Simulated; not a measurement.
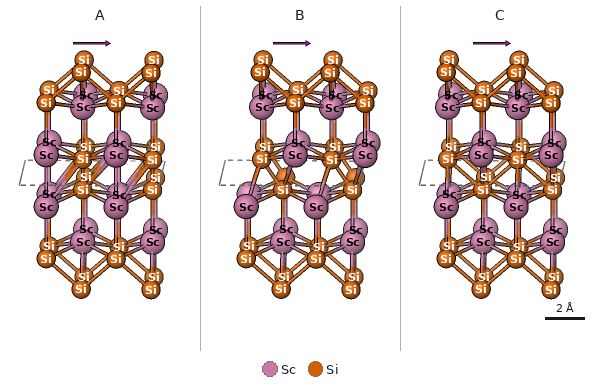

Crystalline ScSi (Cmcm): the crystal above a cut along the (0 −1 0) plane of the conventional cell (between a plane of Si below and one of Si above, 1.61 Å apart) is slid rigidly by fractions of an in-plane lattice vector 3.67 Å long (a generalised stacking fault). One cut stands in each cell, which starts 9.9 Å high; nothing is relaxed, and the dashed outline marks the cut, the arrow on top the direction of slip. The picture is a ball-and-stick view of the layers on both sides of the cut, seen from the side, nearly along the cut plane.

These are results of DFT PBE, scalar-relativistic, plane waves, PAW, not measurements. Set-up: plane-wave cutoff 420 eV; k-point mesh 12 × 13 × 5; occupations gaussian; smearing width 0.15 eV; no spin polarisation. Energies (free energies at the smearing named) are counted from the relaxed crystal.

Question: Rank the frames from lowest to highest energy.

Answer: Lowest first: C (the slip 0.00, 0 mJ/m²), B (the slip 0.20, 2065 mJ/m²), A (the slip 0.50, 9585 mJ/m²). Over the whole scan: the curve starts and ends at zero, since a full lattice vector restores the crystal. Its highest computed point is 9585 mJ/m² at slip 0.50, which the unstable stacking-fault energy of this rigid path equals or slightly exceeds. No local minimum shows among the points, so there is no metastable fault on this line. The path is symmetric about half-way. Relaxation across the fault would lower the values.

Cost: 6 of the runs behind this (PBE single point; inputs of 8 atoms) took 20 to 42 s of wall time each (median 31 s), on 2 threads of Arm Neoverse V2. Launch command: `dft run input.yaml --threads 2 --pin off --max-ram 5120MiB --backend cpu --events-out ev --progress --plain --runs-dir out`. The hosts were shared, and the program was a development build.
